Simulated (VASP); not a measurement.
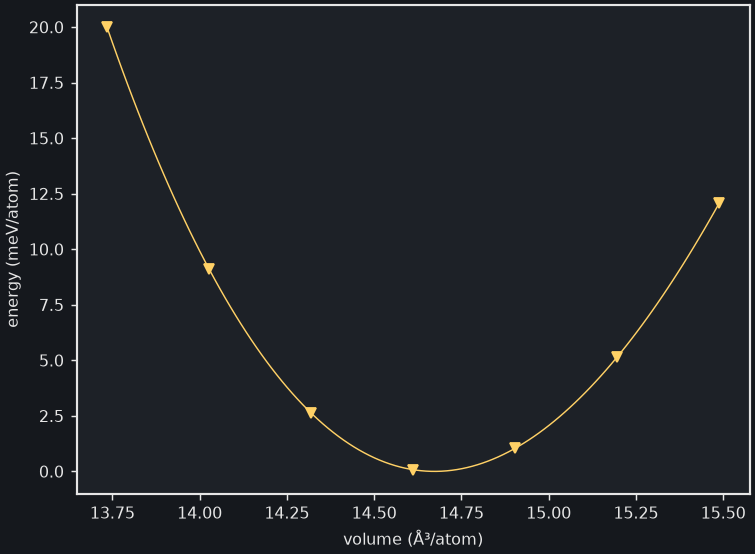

The picture above shows the energy against volume.

Calculation (VASP 6.6.1): plane-wave DFT, no spin polarisation; energies at scaled volumes of the given cell, shape and fractions fixed, counted from the fit's minimum, third-order Birch-Murnaghan fit. Level: PBE.

Question: For which of these solids was it computed?
A. Si, Cmce (No. 64)
B. BaCd, Pm-3m (No. 221)
C. YC₂, I4/mmm (No. 139)
D. ZrO₂, Fm-3m (No. 225)

Answer: A, Si: energy from 0.08 meV/atom to 19.98 meV/atom, V0 14.67 Å³/atom, B0 94.4 GPa. The others give: YC₂, energy from 0.06 meV/atom to 27.99 meV/atom, V0 13.99 Å³/atom, B0 146 GPa; BaCd, energy from 0.00 meV/atom to 17.65 meV/atom, V0 39.17 Å³/atom, B0 20.6 GPa; ZrO₂, energy from 0.04 meV/atom to 54.97 meV/atom, V0 11.19 Å³/atom, B0 235 GPa.

For Si, limits of the calculation: the atomic fractions, and in a volume scan the shape, are frozen while scaling, which makes layered, chain and framework solids too stiff.

For YC₂, limits of the calculation: the atomic fractions, and in a volume scan the shape, are frozen while scaling, which makes layered, chain and framework solids too stiff.

Wall time of the runs with 2 to 8 atoms in the input: PBE single point (4 runs), 16 to 80 s each; PBE equation of state (27 runs), 15 s to 10 min each. They ran on one MPI rank of various Intel Xeon processors. Launch command: `mpirun -np 1 vasp_std > vasp.out`. The times give a sense of scale, and aren't a controlled comparison. The hosts were shared with other jobs, which can slow a run.
